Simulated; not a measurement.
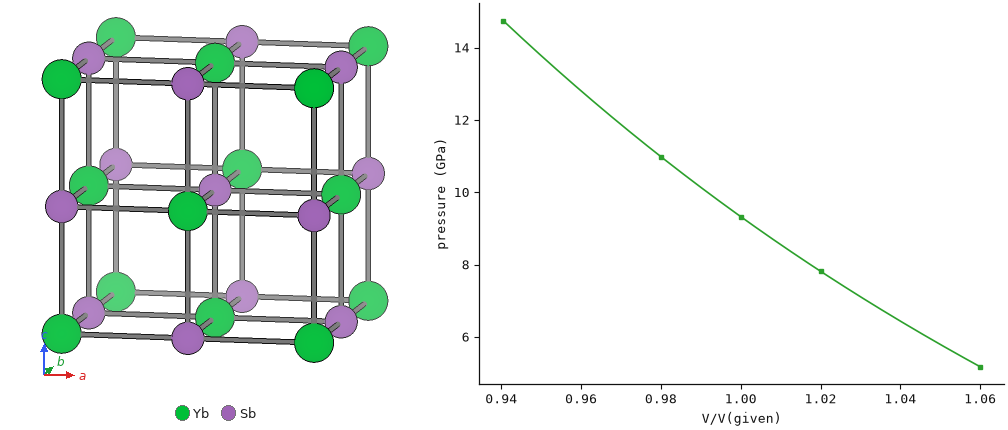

The picture above shows the pressure against V/V(given) for YbSb, space group Fm-3m (No. 225). The conventional cell is drawn beside the plot.

Cell as given: a = 4.187 Å, b = 4.187 Å, c = 4.187 Å, α = 60.00°, β = 60.00°, γ = 60.00°; 2 atoms.

Method: periodic Kohn-Sham DFT of a crystal at fixed atoms, scaled to the stated factor times the given cell; pressure positive in compression. Level: PBE.

- method: frozen-core PAW
- relativity: scalar
- k mesh: 11×11×11
- occupations: Fermi–Dirac
- smearing width: 0.05 eV
- wave cutoff: 420 eV
- PAW set: soft_2

V(given) is 25.96 Å³/atom.

> Read off the course of the pressure.

It falls from 14.743 GPa at V/V(given) 0.941 to 5.173 GPa at 1.060.

Caveats: no spin-orbit coupling on heavy atoms; open f shell, the state may not be the lowest; the volumes run don't bracket the minimum of the energy, so any equilibrium value is extrapolated.

Timing: 5 timed runs behind this (inputs of 2 atoms) took 4.9 to 17 s of wall time each (median 5.6 s), on one thread (processor not recorded). The program was a development build.
